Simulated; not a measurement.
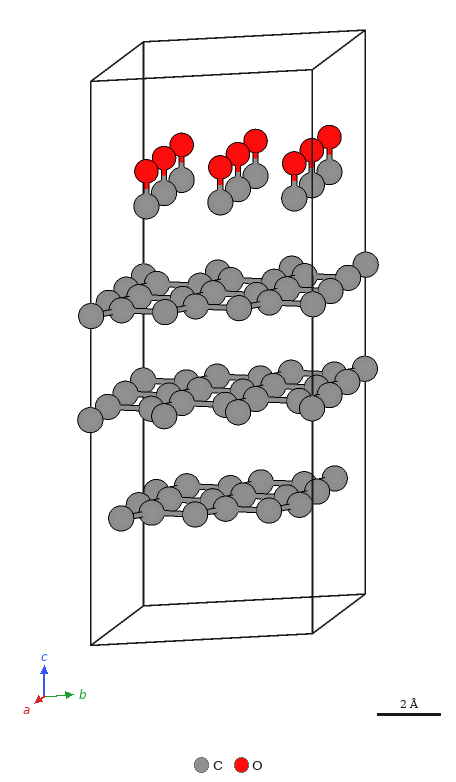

**Figure 1.** The structure as given in the input (ball-and-stick view of the 3 × 3 repeat of the cell, with the vacuum cut short, seen slightly off an axis).

**Run report: C7O, single-point calculation**

- system: C7O (slab, 8 atoms in the cell)
- method: DFT, PBE, dispersion d3bj, plane waves, PAW, no spin polarisation

The structure derives from an entry of the Crystallography Open Database.

What the program printed
```
scf.n_extra_bands = 32 over 17 filled bands (N_el = 34.0): the run solves 49 bands
Engine: dft, x86_64-unknown-linux-gnu
Pseudopotentials: kind: paw
Pseudopotential: C, paw, valence charge 4, recommended cutoff 420 eV (normal), C.paw
Pseudopotential: O, paw, valence charge 6, recommended cutoff 420 eV (normal), O.paw
Functional definition: PBE
  parameter kappa = 0.804
  parameter beta = 0.06672455060314922
  exchange = pbe_x(kappa = kappa, mu = beta*pi^2/3)
  correlation = pbe_c(beta = beta)
Crystal: 8 atoms, lattice volume = 141.288 Å³
Basis set: ecut = 420 eV, 2687 PW (Γ)
Bands: 49, of which v1, the nominal top of the filled ones, is band 17 counted from 1 (16 counted from 0)
Symmetry: 2 space group operations
Space group: Cm (ITA 8), of the structure as read, at distance tolerance 5.2e-5 Å
k-points: 43 of 144 (time reversal used)
Non-local potential: C, projectors of the file, l = 0: 2, l = 1: 2, l = 2: 1
Non-local potential: O, projectors of the file, l = 0: 2, l = 1: 2, l = 2: 1
PAW form: soft (Blöchl's): semilocal exchange-correlation on the pseudo side does not see the compensation charge
PAW one-centre angular grid: C, 110 points (default); XC on 64 Gauss nodes
PAW one-centre angular grid: O, 110 points (default); XC on 64 Gauss nodes
Initial density: superposition of atomic densities (neutral atoms: chi_scale 0, normalization atom), corrected by the library's trained network
Initial wavefunctions: pseudopotential atomic-orbital guess
Functional: x = pbe(κ = 0.804, μ = 0.2195149727645171), c = pbe(β = 0.06672455060314922)
SCF iter   1: F=—  HF=-2322.021553 eV  |F-HF|=—  |Δ(HF+E_count)|=         —  Δρ=4.50e-3  dr2=2.28e-1  ethr=1.77e-3  p=-0.138 e·Å  D=-1.76e-1 V/Å  ΔV_dip=4.73 eV  dr2_dipole=1.55e-1  V_vac-E_F(+/−)=9.05/4.32 eV  ⟨swp⟩=6.4  Hψ=10878  notcnv=0  defer=695
efield: sawtooth ramp at fractional position 0.0068 (placed from the atoms, in the widest stretch of the axis that holds none; the zero of the levels goes with the place), width 0.0400; the density the first Hamiltonian is built on has a dipole p = -0.138 e·Å; the dipole correction subtracts the counter field D = -1.76e-1 V/Å, which shifts the + side's vacuum level by +4.73 eV against the − side's; the planar-averaged density in the ramp window peaks in size at 4.9e-5 e/Å³
preconditioner: auto → Resta (q_TF=auto, 2.152 Å⁻¹)  ε∞=1.7  [insulator: Δε(μ)=0.367 eV  Ē_g=21.658 eV  σ=0.050 eV  W_gap=1.00  n_scr=18 (ndim 8)  ℏωp=18.2 eV  f_vac=0.467  D(μ)=0.00/eV (n_scr^D=0)  ε∞_Penn≈1.7  vacuum switching on, ρ_ref=3.4e-2 e/Å³]
SCF iter   2: F=—  HF=-2322.303303 eV  |F-HF|=—  |Δ(HF+E_count)|=   2.82e-1  Δρ=1.68e-2  dr2=1.02e1  ethr=6.71e-4  p=0.026 e·Å  D=3.37e-2 V/Å  ΔV_dip=-0.91 eV  dr2_dipole=7.45e0  V_vac-E_F(+/−)=5.49/6.39 eV  ⟨swp⟩=2.1  Hψ=2800  notcnv=0  defer=1114  recentre
preconditioner: auto → LDOS  [insulator: Δε(μ)=0.226 eV  Ē_g=20.689 eV  σ=0.050 eV  W_gap=0.68  n_scr=18 (ndim 8)  ℏωp=17.7 eV  f_vac=0.466  D(μ)=1.68/eV (n_scr^D=12)  ε∞_Penn≈1.7  β→1.0]
SCF iter   3: F=—  HF=-2322.010080 eV  |F-HF|=—  |Δ(HF+E_count)|=   2.93e-1  Δρ=3.49e-3  dr2=1.88e-1  ethr=6.71e-4  p=-0.125 e·Å  D=-1.60e-1 V/Å  ΔV_dip=4.30 eV  dr2_dipole=1.32e-1  V_vac-E_F(+/−)=8.55/4.25 eV  ⟨swp⟩=2.0  Hψ=2690  notcnv=0  defer=937
SCF iter   4: F=—  HF=-2321.977535 eV  |F-HF|=—  |Δ(HF+E_count)|=   3.25e-2  Δρ=2.56e-3  dr2=1.28e-1  ethr=5.53e-4  p=-0.093 e·Å  D=-1.19e-1 V/Å  ΔV_dip=3.19 eV  dr2_dipole=9.27e-2  V_vac-E_F(+/−)=7.39/4.20 eV  ⟨swp⟩=1.3  Hψ=2465  notcnv=0  defer=1030
SCF iter   5: F=—  HF=-2321.951571 eV  |F-HF|=—  |Δ(HF+E_count)|=   2.60e-2  Δρ=1.89e-3  dr2=4.98e-2  ethr=3.78e-4  p=-0.036 e·Å  D=-4.63e-2 V/Å  ΔV_dip=1.24 eV  dr2_dipole=2.07e-2  V_vac-E_F(+/−)=5.70/4.46 eV  ⟨swp⟩=2.4  Hψ=2348  notcnv=0  defer=1091
SCF iter   6: F=—  HF=-2321.948421 eV  |F-HF|=—  |Δ(HF+E_count)|=   3.15e-3  Δρ=8.48e-4  dr2=2.02e-2  ethr=1.47e-4  p=-0.037 e·Å  D=-4.72e-2 V/Å  ΔV_dip=1.27 eV  dr2_dipole=1.28e-2  V_vac-E_F(+/−)=5.72/4.45 eV  ⟨swp⟩=1.4  Hψ=2502  notcnv=0  defer=1112
SCF iter   7: F=—  HF=-2321.946484 eV  |F-HF|=—  |Δ(HF+E_count)|=   1.94e-3  Δρ=6.74e-4  dr2=1.42e-2  ethr=5.93e-5  p=-0.041 e·Å  D=-5.22e-2 V/Å  ΔV_dip=1.40 eV  dr2_dipole=9.57e-3  V_vac-E_F(+/−)=5.78/4.38 eV  ⟨swp⟩=1.3  Hψ=1052  notcnv=0  defer=1112
SCF iter   8: F=—  HF=-2321.945661 eV  |F-HF|=—  |Δ(HF+E_count)|=   8.23e-4  Δρ=4.13e-4  dr2=5.12e-3  ethr=4.17e-5  p=-0.043 e·Å  D=-5.48e-2 V/Å  ΔV_dip=1.47 eV  dr2_dipole=3.71e-3  V_vac-E_F(+/−)=5.82/4.35 eV  ⟨swp⟩=1.0  Hψ=989  notcnv=0  defer=1112
SCF iter   9: F=—  HF=-2321.945373 eV  |F-HF|=—  |Δ(HF+E_count)|=   2.88e-4  Δρ=1.94e-4  dr2=1.56e-4  ethr=1.50e-5  p=-0.044 e·Å  D=-5.70e-2 V/Å  ΔV_dip=1.53 eV  dr2_dipole=4.84e-5  V_vac-E_F(+/−)=5.83/4.30 eV  ⟨swp⟩=1.3  Hψ=1178  notcnv=0  defer=1112
SCF iter  10: F=—  HF=-2321.945379 eV  |F-HF|=—  |Δ(HF+E_count)|=   5.77e-6  Δρ=1.12e-4  dr2=2.95e-4  ethr=4.57e-7  p=-0.045 e·Å  D=-5.78e-2 V/Å  ΔV_dip=1.55 eV  dr2_dipole=1.69e-4  V_vac-E_F(+/−)=5.85/4.29 eV  ⟨swp⟩=1.5  Hψ=2423  notcnv=0  defer=1107
SCF iter  11: F=—  HF=-2321.945394 eV  |F-HF|=—  |Δ(HF+E_count)|=   1.59e-5  Δρ=1.53e-4  dr2=8.12e-4  ethr=4.57e-7  p=-0.044 e·Å  D=-5.67e-2 V/Å  ΔV_dip=1.52 eV  dr2_dipole=5.72e-4  V_vac-E_F(+/−)=5.83/4.31 eV  ⟨swp⟩=1.3  Hψ=1004  notcnv=0  defer=1107  recentre
SCF iter  12: F=—  HF=-2321.945374 eV  |F-HF|=—  |Δ(HF+E_count)|=   2.09e-5  Δρ=8.19e-5  dr2=2.13e-4  ethr=4.57e-7  p=-0.045 e·Å  D=-5.78e-2 V/Å  ΔV_dip=1.55 eV  dr2_dipole=1.52e-4  V_vac-E_F(+/−)=5.85/4.29 eV  ⟨swp⟩=1.0  Hψ=989  notcnv=0  defer=1107
SCF iter  13: F=—  HF=-2321.945368 eV  |F-HF|=—  |Δ(HF+E_count)|=   5.71e-6  Δρ=6.08e-6  dr2=4.23e-7  ethr=4.57e-7  p=-0.045 e·Å  D=-5.75e-2 V/Å  ΔV_dip=1.54 eV  dr2_dipole=2.30e-7  V_vac-E_F(+/−)=5.84/4.30 eV  ⟨swp⟩=1.0  Hψ=989  notcnv=0  defer=1107
SCF iter  14: F=—  HF=-2321.945366 eV  |F-HF|=—  |Δ(HF+E_count)|=   1.52e-6  Δρ=3.09e-6  dr2=3.64e-8  ethr=2.94e-10  p=-0.045 e·Å  D=-5.75e-2 V/Å  ΔV_dip=1.54 eV  dr2_dipole=7.83e-9  V_vac-E_F(+/−)=5.84/4.30 eV  ⟨swp⟩=19.8  Hψ=18617  notcnv=0
SCF iter  15: F=—  HF=-2321.945366 eV  |F-HF|=—  |Δ(HF+E_count)|=   1.35e-8  Δρ=3.50e-6  dr2=3.15e-7  ethr=1.07e-10  p=-0.045 e·Å  D=-5.75e-2 V/Å  ΔV_dip=1.54 eV  dr2_dipole=2.34e-7  V_vac-E_F(+/−)=5.84/4.30 eV  ⟨swp⟩=2.0  Hψ=1477  notcnv=0  recentre
SCF iter  16: F=-2321.945366 eV  HF=-2321.945366 eV  |F-HF|=4.08e-8  |Δ(HF+E_count)|=   8.03e-9  Δρ=9.85e-7  dr2=2.43e-8  ethr=1.07e-10  p=-0.045 e·Å  D=-5.75e-2 V/Å  ΔV_dip=1.54 eV  dr2_dipole=1.72e-8  V_vac-E_F(+/−)=5.84/4.30 eV  ⟨swp⟩=4.8  Hψ=7319  notcnv=0
SCF 1 converged in 16 iterations: F = -2321.945366 eV  dr2 = 2.43e-8
  greatest PAW one-centre occupation: 0.898 electrons in one spin orbital (limit 2), on the O atom at site 7 (counted from 0), in its partial waves of l = 0
```

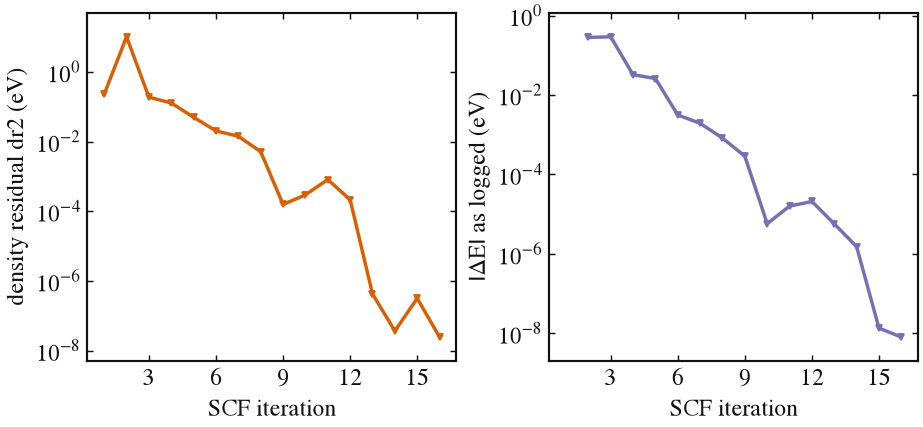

**Figure 2.** Convergence of the self-consistent field: density residual dr2 and size of the energy change against the SCF iteration. The residual falls unevenly and jumps up by a factor of two or more 3 times on the way down.

```
SCF converged after 16 iterations
Free energy (F): -2321.945366 eV
Harris-Foulkes:  -2321.945366 eV  (|F-HF|=4.08e-8)
Internal energy: -2321.944286 eV  (E = F + TS)
E sigma→0 (E₀):  -2321.944826 eV
Entropy (-TS):   -0.001080 eV (-0.135 meV/atom)
Fermi energy:    0.740785 eV
Dipole field:    D = -0.057670 V/Å  (p = -0.045029 e·Å, saw-weighted, corrected)
Work function:   Φ+ = 5.8432 eV   Φ− = 4.2948 eV
Levels:          The Fermi level and band energies are counted from a zero that moves with the ramp; work functions are not
--- Per-component energies (eV) ---
  E_band       = -288.067527
  E_kinetic    = 805.298211
  E_local      = -20932.505881  (includes V_loc(G=0)·N_el)
  E_nonlocal   = 242.286052
  E_hartree    = 10093.234217
  E_xc         = -407.060082
  E_vxc        = -506.375738  (∫ρ·V_xc dr)
  E_paw        = -853.307123  (= ΣΔE_a)
  E_vpaw       = -83.090794  (= ΣTr[D̂ρ^β])
  E_aug_tail   = 0.002483  (compensation charges beyond the density's cutoff)
  E_efield     = 0.001298  (sawtooth field / dipole correction)
  E_vefield    = -0.147138  (∫n·V_field dr)
  E_ewald      = 8731.173353
  E_disp       = -1.066815  (pairwise vdW)
  E_smearing   = -0.001080  (= −TS)
  E_closure    = 0.000000  (closes the sum)
  Σ components = -2321.945366   (vs F -2321.945366, Δ=0.00e0)
--- Forces (eV/Å), atoms counted from 1 ---
  atom   1  C      0.00000000     0.00163712     0.01216799
  atom   2  C     -0.00000000    -0.00162636    -0.01265959
  atom   3  C      0.00000000     0.00099657     0.00068325
  atom   4  C      0.00000000     0.00024192    -0.00104955
  atom   5  C      0.00000000     0.00136801     0.00026130
  atom   6  C     -0.00000000    -0.00132463     0.00214035
  atom   7  C     -0.00000000    -0.00077984    -0.00227358
  atom   8  O     -0.00000000    -0.00053269     0.00007390
  max |Σ_I F_I| component: 6.56e-4 eV/Å
--- Band table (eV; the first three rows and the last of 43) ---
  k-point 0: bands = ["-24.2911", "-18.7811", "-18.5824", "-18.2949", "-9.7656", "-7.3413", "-6.6791", "-6.0607", "-5.4937", "-3.1026", "-3.1006", "-2.2652", "-2.2651", "-2.1029", "-2.1021", "-1.8354", "-1.8334", "4.3589", "5.6969", "6.2122", "6.3819", "7.5207", "7.8592", "7.9066", "7.9081", "9.1139", "9.1141", "9.1715", "9.2753", "9.2761", "9.5493", "9.5517", "9.8105", "11.1907", "12.1831", "12.3602", "12.6445", "12.8687", "13.2519", "13.4317", "13.7141", "13.9460", "15.5899", "18.1868", "18.9962", "20.6646", "21.3843", "23.0789", "23.1760"]
  k-point 1: bands = ["-24.2054", "-18.6166", "-18.4186", "-18.1314", "-9.6414", "-7.1423", "-6.4962", "-5.9388", "-5.4627", "-3.2975", "-3.1810", "-2.9173", "-2.7549", "-2.6043", "-2.4847", "-2.4413", "-2.1741", "4.5804", "5.9156", "6.4211", "6.5982", "7.3801", "7.7849", "7.7867", "8.0879", "9.1723", "9.3258", "9.4255", "9.6184", "9.8078", "9.9694", "10.0354", "10.2451", "11.3987", "11.6181", "11.8025", "12.0916", "13.0986", "13.5530", "13.7338", "14.0172", "14.2761", "15.8181", "18.4042", "19.1910", "20.8090", "21.5525", "22.2138", "22.9822"]
  k-point 2: bands = ["-23.9629", "-18.1247", "-17.9288", "-17.6423", "-9.2860", "-6.5555", "-6.1655", "-5.7695", "-5.1230", "-4.5584", "-4.3949", "-4.1232", "-3.5854", "-3.3993", "-3.3950", "-3.2360", "-2.9679", "5.2439", "6.1631", "6.5680", "7.0681", "7.2927", "7.4717", "8.3657", "8.7235", "9.1142", "9.3049", "9.5770", "10.0188", "10.1121", "10.2909", "10.5366", "10.7342", "11.6458", "11.8074", "12.0103", "12.0819", "13.7503", "14.5047", "14.7092", "14.9885", "15.1072", "16.4728", "18.9810", "19.6656", "20.0470", "21.1005", "21.9667", "22.2467"]
  k-point 42: bands = ["-22.8189", "-14.4846", "-14.3026", "-14.0213", "-9.7643", "-9.6013", "-9.3274", "-8.1911", "-8.0286", "-7.8218", "-7.7541", "-7.4732", "-5.6049", "-2.3625", "-2.2132", "-1.6943", "-1.1495", "2.3552", "3.4830", "3.7716", "4.0290", "4.3407", "10.2033", "11.0496", "11.7545", "12.0431", "12.2436", "12.4660", "12.8663", "13.1047", "13.3022", "13.4507", "13.5049", "13.7922", "13.8833", "14.2766", "14.7126", "15.6792", "16.4941", "17.4131", "17.6244", "18.3808", "18.7121", "19.0998", "19.4163", "19.5694", "19.6859", "20.2233", "20.2344"]
```

The run was set up as follows.

The input
```yaml
crystal:
  lattice:
    - [2.4650495083, 0.0, 0.0]
    - [-1.2325247541, 2.1347954958, 0.0]
    - [0.0, 0.0, 26.8487123425]
  atoms:
    - { symbol: C, position: [0.6666666667, 0.3333333333, 0.3165887396] }
    - { symbol: C, position: [0.3333333333, 0.6666666667, 0.3166487054] }
    - { symbol: C, position: [0.3302953765, 0.660590753, 0.4421031276] }
    - { symbol: C, position: [-0.0030312501, -0.0060625001, 0.4421564991] }
    - { symbol: C, position: [0.0033737264, 0.0067474528, 0.5679052753] }
    - { symbol: C, position: [0.6700298418, 0.3400596837, 0.5679205664] }
    - { symbol: C, position: [0.8601493904, 0.7202987809, 0.6947650225] }
    - { symbol: O, position: [0.8602963673, 0.7205927346, 0.7370044312] }
basis:
  ecutwfc: 420
  xc_grid: 1
kpoints:
  mp_grid: { grid: [12, 12, 1] }
hamiltonian:
  xc: pbe
  dispersion: d3bj
scf:
  occupations: { method: gaussian, width: 0.05 }
  n_extra_bands: 32
output:
  forces: true
  eigenvalues: true
efield:
  axis: 3
  dipole_correction: true
  ramp_width: 0.04
```

Launched with:
```bash
dft run input.yaml --threads 1 --pin off --max-ram 2560MiB --backend cpu --events-out ev --progress --plain --runs-dir out
```

Results in brief

| quantity | value |
| --- | --- |
| outcome | converged |
| electrons treated | 34 |
| free energy | −2321.9454 eV |
| Fermi energy | 0.741 eV |
| gap on the k-point mesh | none (metallic) |
| largest force (length of the vector) | 0.013 eV/Å |
| hardware | 1 thread of Intel Xeon (Sapphire Rapids), 32 GiB of memory available, shared host |
| wall time | 22 s |
| peak memory | 0.53 GiB |

Notes

Settings noted for this run: basis.xc_grid set to 1; scf.n_extra_bands set to 32.
